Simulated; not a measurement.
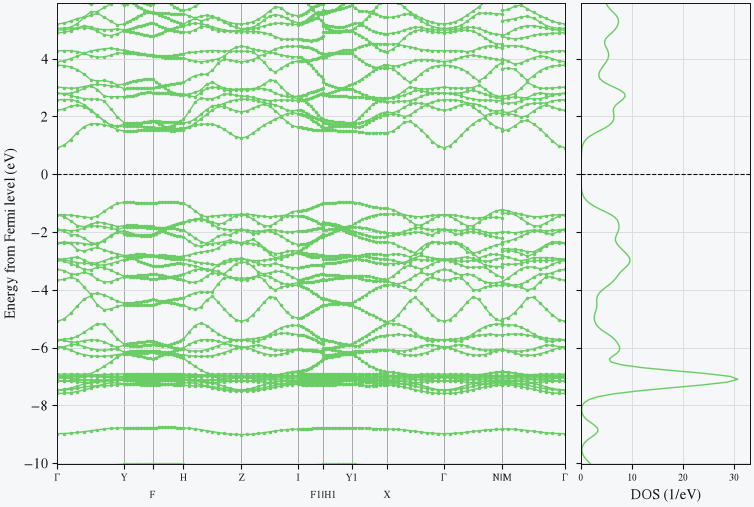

Band structure and density of states. Energies are counted from the Fermi level. The DOS curve is built from the levels of the k mesh with Gaussians 0.55 eV wide, which also blur the band edges; ripples of that width can come from the mesh.

> Which system does the plot belong to?
A. CsCl-type TiAl, space group Pm-3m (No. 221), 2 atoms in the cell (cubic a = 3.179 Å); r2SCAN
B. NiAs-type AuSn, space group P6_3/mmc, 4 atoms in the cell (a = 4.314 Å, c = 5.512 Å (hexagonal axes)); PBEsol+SOC
C. ZnPS₃, space group C2/m, 10 atoms in the primitive cell (a = 6.01 Å, b = 6.01 Å, c = 7.49 Å, α = 97.61°, β = 97.61°, γ = 120.00°); PBEsol

C. The bands leave a gap. The gap along this path is 1.87 eV and indirect, from the valence-band top between F and H to the conduction-band bottom at Γ; the smallest direct gap is 2.31 eV, at Γ. At Y the top valence band lies only 0.02 eV lower. The top valence band spans 0.6 eV and the lowest conduction band 1.1 eV. The direct gaps are 2.64 eV at Z, 2.46 eV at Y and 2.89 eV at I.

Level of theory: PBEsol, built-in PAW, no spin polarisation, no spin-orbit coupling, 5×5×4 k mesh, 420 eV cutoff, Fermi-Dirac smearing of 0.05 eV.

The PAW data sets were made with another functional. LDA, GGA and most meta-GGA functionals understate gaps. The cell is a database's computed one. In reduced coordinates of the cell that was run, Y is (−0.333, −0.333, 0.055), F is (−0.372, −0.372, 0.415), H is (−0.295, −0.295, 0.695), Z is (0, 0, 0.5), I is (−0.5, 0.5, 0.5), F1 is (−0.628, 0.372, 0.585), H1 is (−0.705, 0.295, 0.305), Y1 is (−0.667, 0.333, −0.055), X is (−0.5, 0.5, 0), N is (−0.5, 0, 0) and M is (−0.5, 0, 0.5).

Wall time of the runs: r2SCAN band structure (2 atoms), 1.4 s on 2 threads of Arm Neoverse V2; PBEsol band structure (10 atoms), 22 s on 4 threads of Arm Neoverse V2; PBEsol band structure with spin-orbit coupling (4 atoms), 1.8 min on 2 threads of Arm Neoverse V1. Launch command of the longest: `dft run input.yaml --threads 2 --pin off --max-ram 5632MiB --backend cpu --events-out ev --progress --plain --runs-dir out`. Each time covers all that its run computed. The hosts were shared, so the times are rough. The program was a development build.
